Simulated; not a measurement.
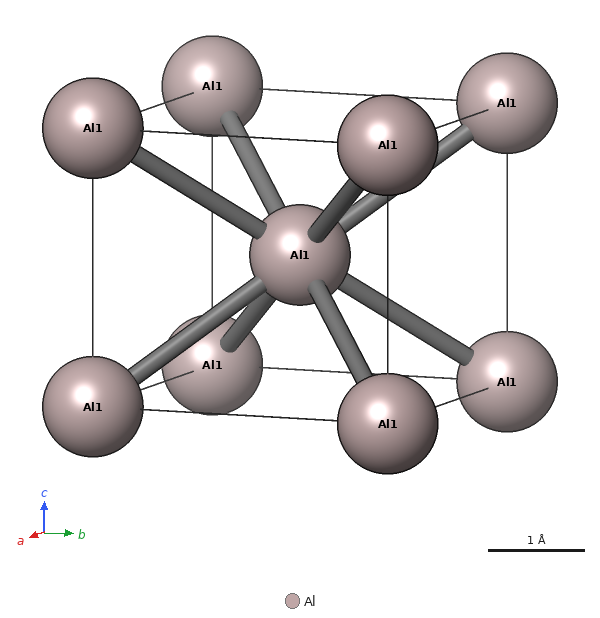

Figure 1. The structure as given in the input (ball-and-stick view of the cell 2 times as large as that of the calculation, set on its symmetry axes, seen slightly off an axis; atoms are numbered from 1 in the order of the input).

# What a change does: single-point calculation on Al

System: Al (I4/mmm, 1 atom in the cell).
Method of run 1: DFT PBEsol, scalar-relativistic, plane waves, PAW, no spin polarisation.

The structure derives from a Materials Project entry. Text and figures count atoms from 1; the logs count them from 0 in places.

## The input, run 1
```yaml
crystal:
  lattice:
    - [-1.6706965641, 1.6706965641, 1.4779238836]
    - [1.6706965641, -1.6706965641, 1.4779238836]
    - [1.6706965641, 1.6706965641, -1.4779238836]
  atoms:
    - { symbol: Al, position: [0.0, 0.0, 0.0] }
basis:
  ecutwfc: 420
kpoints:
  mp_grid: { grid: [26, 26, 26] }
hamiltonian:
  xc: pbesol
scf:
  occupations: { method: gaussian, width: 0.15 }
output:
  forces: true
  stress: true
  eigenvalues: true
```

Command:
```bash
dft run input.yaml --threads 2 --pin off --max-ram 5120MiB --backend cpu --events-out ev --progress --plain --runs-dir out
```

Hardware: 2 threads of Arm Neoverse V2, 128 GiB of memory available, shared host.

## Output, shortened to warnings, some set-up lines, iterations and results (run 1)
```
Basis set: ecut = 420 eV, 345 PW (Γ), exchange–correlation on 40×40×40 points (8 copies of the dense FFT grid, shifted against one another)
Symmetry: 16 space group operations
k-points: 1330 of 17576
Initial density: superposition of atomic densities (neutral atoms: chi_scale 0, normalization atom), corrected by the library's trained network
[...]
SCF iter   1: F=—  HF=-524.465214 eV  |F-HF|=—  |Δ(HF+E_count)|=         —  Δρ=6.11e-4  dr2=3.36e-5  ethr=1.77e-3  ⟨swp⟩=4.7  Hψ=68333  notcnv=0
SCF iter   2: F=—  HF=-524.465214 eV  |F-HF|=—  |Δ(HF+E_count)|=   4.88e-8  Δρ=3.02e-4  dr2=7.58e-6  ethr=1.12e-6  ⟨swp⟩=1.7  Hψ=19921  notcnv=0
SCF iter   3: F=-524.465215 eV  HF=-524.465215 eV  |F-HF|=1.29e-8  |Δ(HF+E_count)|=   8.01e-7  Δρ=1.73e-5  dr2=4.38e-8  ethr=2.53e-7  ⟨swp⟩=2.0  Hψ=9440  notcnv=0
SCF iter   4: F=-524.465215 eV  HF=-524.465215 eV  |F-HF|=1.11e-10  |Δ(HF+E_count)|=   1.10e-8  Δρ=2.40e-6  dr2=5.16e-10  ethr=1.46e-9  ⟨swp⟩=1.1  Hψ=7556  notcnv=0
SCF iter   5: F=-524.465215 eV  HF=-524.465215 eV  |F-HF|=5.00e-12  |Δ(HF+E_count)|=  1.28e-10  Δρ=3.88e-7  dr2=1.83e-11  ethr=1.72e-11  ⟨swp⟩=1.5  Hψ=8306  notcnv=0
SCF iter   6: F=-524.465215 eV  HF=-524.465215 eV  |F-HF|=3.41e-13  |Δ(HF+E_count)|=  3.64e-12  Δρ=5.01e-8  dr2=3.90e-13  ethr=1.00e-12  ⟨swp⟩=2.0  Hψ=25759  notcnv=0
SCF 1 converged in 6 iterations: F = -524.465215 eV  dr2 = 3.90e-13
SCF converged after 6 iterations
Free energy (F): -524.465215 eV
Harris-Foulkes:  -524.465215 eV  (|F-HF|=3.41e-13)
Internal energy: -524.460162 eV  (E = F + TS)
E sigma→0 (E₀):  -524.462689 eV
Entropy (-TS):   -0.005052 eV (-5.052 meV/atom)
Fermi energy:    7.863441 eV
--- Per-component energies (eV) ---
  E_band       = 10.434217
  E_kinetic    = 22.794376
  E_local      = 9.712279  (includes V_loc(G=0)·N_el)
  E_nonlocal   = 10.535208
  E_hartree    = 0.081651
  E_xc         = -39.400690
  E_vxc        = -29.142472  (∫ρ·V_xc dr)
  E_paw        = -454.718860  (= ΣΔE_a)
  E_vpaw       = -3.628474  (= ΣTr[D̂ρ^β])
  E_aug_tail   = -0.000002  (compensation charges beyond the density's cutoff)
  E_ewald      = -73.483263
  E_core_change = 0.019139  (= ΣΔE_core)
  E_smearing   = -0.005052  (= −TS)
  E_closure    = 0.000000  (closes the sum)
  Σ components = -524.465215   (vs F -524.465215, Δ=0.00e0)
--- Forces (eV/Å), atoms counted from 1 ---
  atom   1  Al    -0.00000000     0.00000000    -0.00000000
  max |Σ_I F_I| component: 6.16e-33 eV/Å
--- Stress (GPa, compression-positive) ---
        1.107319       0.000000      -0.000000
        0.000000       1.107319      -0.000000
        0.000000       0.000000      -1.227895
  P = ⅓ Tr σ = 0.3289 GPa (3.289 kbar)
```

For run 2 the input was changed thus:
```diff
+  max_iter: 60
+magnetization:
+  spin_polarized: true
+  initial_magnetization: 40
```

What does this change do to the results?

The energy is the same within 0.01 meV per atom. With spin allowed, the absolute moment of the cell comes to 0.00 μB. The SCF takes 13 iterations against 6. On the same kind of shared host run 2 took about 7.3 times as long. The two runs start from different initial densities, which also moves the count.

## Output, shortened to warnings, some set-up lines, iterations and results (run 2)
```
WARN: the starting moments were not kept: the SCF closed with an absolute magnetisation of 7.5e-7 μB, where they sum to 40 μB in size (1 site). That is at most 0.1 of that sum. Measured as dr2_m measures the in/out step, that magnetisation stands 1.2e-13 eV from none, at or under the dr2_threshold of 1.0e-7 eV: it is no larger than a step whose dr2_m would equal this threshold. The system may …
Basis set: ecut = 420 eV, 345 PW (Γ), exchange–correlation on 40×40×40 points (8 copies of the dense FFT grid, shifted against one another)
Symmetry: 16 space group operations
k-points: 1330 of 17576
Initial density: superposition of atomic densities (chi_scale 0.1, normalization cell)
[...]
SCF iter   1: F=—  HF=-522.496305 eV  |F-HF|=—  |Δ(HF+E_count)|=         —  Δρ=6.53e-2 (↑6.53e-2 ↓6.36e-2)  dr2=5.70e-2  dr2_m=6.16e-1  M=0.779 μB ∫|m|=0.779 μB  β_m=0.30  …
SCF iter   2: F=—  HF=-523.263215 eV  |F-HF|=—  |Δ(HF+E_count)|=   7.67e-1  Δρ=5.07e-2 (↑5.07e-2 ↓4.95e-2)  dr2=3.88e-2  dr2_m=3.72e-1  M=0.612 μB ∫|m|=0.612 μB  β_m=0.30  …
SCF iter   3: F=—  HF=-523.768091 eV  |F-HF|=—  |Δ(HF+E_count)|=   5.05e-1  Δρ=3.83e-2 (↑3.83e-2 ↓3.82e-2)  dr2=9.04e-6  dr2_m=2.21e-1  M=0.454 μB ∫|m|=0.454 μB  β_m=0.30  …
SCF iter   4: F=—  HF=-524.048428 eV  |F-HF|=—  |Δ(HF+E_count)|=   2.80e-1  Δρ=2.99e-2 (↑2.99e-2 ↓2.99e-2)  dr2=5.98e-5  dr2_m=1.35e-1  M=0.353 μB ∫|m|=0.353 μB  β_m=0.30  …
SCF iter   5: F=—  HF=-524.214996 eV  |F-HF|=—  |Δ(HF+E_count)|=   1.67e-1  Δρ=2.35e-2 (↑2.35e-2 ↓2.34e-2)  dr2=1.00e-4  dr2_m=8.32e-2  M=0.271 μB ∫|m|=0.271 μB  β_m=0.30  …
SCF iter   6: F=—  HF=-524.315036 eV  |F-HF|=—  |Δ(HF+E_count)|=   1.00e-1  Δρ=1.84e-2 (↑1.84e-2 ↓1.83e-2)  dr2=1.34e-4  dr2_m=5.09e-2  M=0.209 μB ∫|m|=0.209 μB  β_m=0.30  …
SCF iter   7: F=—  HF=-524.375296 eV  |F-HF|=—  |Δ(HF+E_count)|=   6.03e-2  Δρ=1.44e-2 (↑1.44e-2 ↓1.43e-2)  dr2=2.17e-4  dr2_m=3.09e-2  M=0.161 μB ∫|m|=0.161 μB  β_m=0.30  …
SCF iter   8: F=—  HF=-524.411314 eV  |F-HF|=—  |Δ(HF+E_count)|=   3.60e-2  Δρ=1.11e-2 (↑1.11e-2 ↓1.10e-2)  dr2=1.08e-4  dr2_m=1.85e-2  M=0.127 μB ∫|m|=0.127 μB  β_m=0.63  …
SCF iter   9: F=—  HF=-524.465067 eV  |F-HF|=—  |Δ(HF+E_count)|=   5.38e-2  Δρ=5.46e-4 (↑5.24e-4 ↓5.46e-4)  dr2=3.48e-6  dr2_m=4.24e-5  M=0.006 μB ∫|m|=0.006 μB  β_m=0.82  …
SCF iter  10: F=—  HF=-524.465213 eV  |F-HF|=—  |Δ(HF+E_count)|=   1.46e-4  Δρ=5.24e-5 (↑3.79e-5 ↓5.24e-5)  dr2=8.85e-8  dr2_m=2.91e-7  M=0.000 μB ∫|m|=0.000 μB  β_m=0.91  …
SCF iter  11: F=—  HF=-524.465215 eV  |F-HF|=—  |Δ(HF+E_count)|=   1.20e-6  Δρ=7.14e-6 (↑7.14e-6 ↓6.75e-6)  dr2=8.75e-11  dr2_m=7.28e-9  M=-0.000 μB ∫|m|=0.000 μB  β_m=0.96  …
SCF iter  12: F=—  HF=-524.465215 eV  |F-HF|=—  |Δ(HF+E_count)|=   3.06e-8  Δρ=9.13e-7 (↑7.20e-7 ↓9.13e-7)  dr2=1.26e-11  dr2_m=9.98e-11  M=0.000 μB ∫|m|=0.000 μB  β_m=0.98  …
SCF iter  13: F=-524.465215 eV  HF=-524.465215 eV  |F-HF|=4.09e-12  |Δ(HF+E_count)|=  3.77e-10  Δρ=1.04e-7 (↑1.04e-7 ↓7.19e-8)  dr2=2.72e-13  dr2_m=1.15e-12  M=0.000 μB …
SCF 1 converged in 13 iterations: F = -524.465215 eV  dr2 = 2.72e-13
WARN: the starting moments were not kept: the SCF closed with an absolute magnetisation of 7.5e-7 μB, where they sum to 40 μB in size (1 site). That is at most 0.1 of that sum. Measured as dr2_m measures the in/out step, that magnetisation stands 1.2e-13 eV from none, at or under the dr2_threshold …
SCF converged after 13 iterations
Magnetization: 0.0000 μB (1.5000 up, 1.5000 down)
Absolute magnetization: 0.0000 μB (∫|ρ↑−ρ↓|, with the PAW one-centre terms)
Spin contamination: 0.0000 ħ² per cell (⟨S²⟩ above its minimum at these occupations)
Per-site moments (μB) at R_I (Å): [(-8.940126148431208e-9, 1.1495889539492519)]
Free energy (F): -524.465215 eV
Harris-Foulkes:  -524.465215 eV  (|F-HF|=4.09e-12)
Internal energy: -524.460162 eV  (E = F + TS)
E sigma→0 (E₀):  -524.462689 eV
Entropy (-TS):   -0.005052 eV (-5.052 meV/atom)
Fermi energy:    7.863441 eV
--- Per-component energies (eV) ---
  E_band       = 10.434217
  E_kinetic    = 22.794376
  E_local      = 9.712279  (includes V_loc(G=0)·N_el)
  E_nonlocal   = 10.535208
  E_hartree    = 0.081651
  E_xc         = -39.400690
  E_vxc        = -29.142472  (∫ρ·V_xc dr)
  E_paw        = -454.718860  (= ΣΔE_a)
  E_vpaw       = -3.628474  (= ΣTr[D̂ρ^β])
  E_aug_tail   = -0.000002  (compensation charges beyond the density's cutoff)
[...]
```

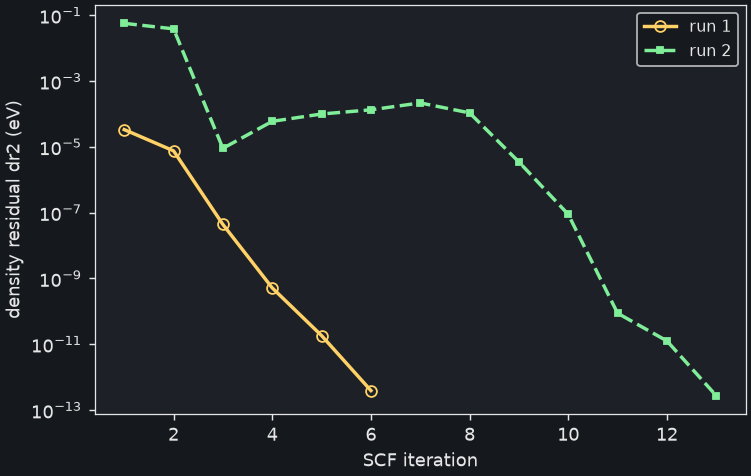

Figure 2. Convergence of the two runs: density residual dr2 against the SCF iteration. Run 1 takes 6 iterations in all, and run 2 takes 13.

## The two runs side by side

```tsv
quantity	run 1	run 2
outcome	converged	converged
free energy per atom (eV)	−524.4652	−524.4652
energy per atom, smearing taken to zero (eV)	−524.4627	−524.4627
gap on the mesh (eV)	0.00	0.00
pressure (GPa)	0.33	0.33
largest force (eV/Å)	0.000	0.000
SCF iterations	6	13
irreducible k-points	1330	1330
plane waves at Γ	345	345
net moment of the cell (μB)	–	0.00
absolute moment of the cell (μB)	–	0.00
wall time (shared host)	3.7 s	27 s
```

For run 2: The input was spoiled on purpose: a spin that needn't suit the system (`magnetization`). It hardly changed the energy here: the run converged to that of the sound run within 1 meV per atom. Warnings: starting moments were lost or changed.
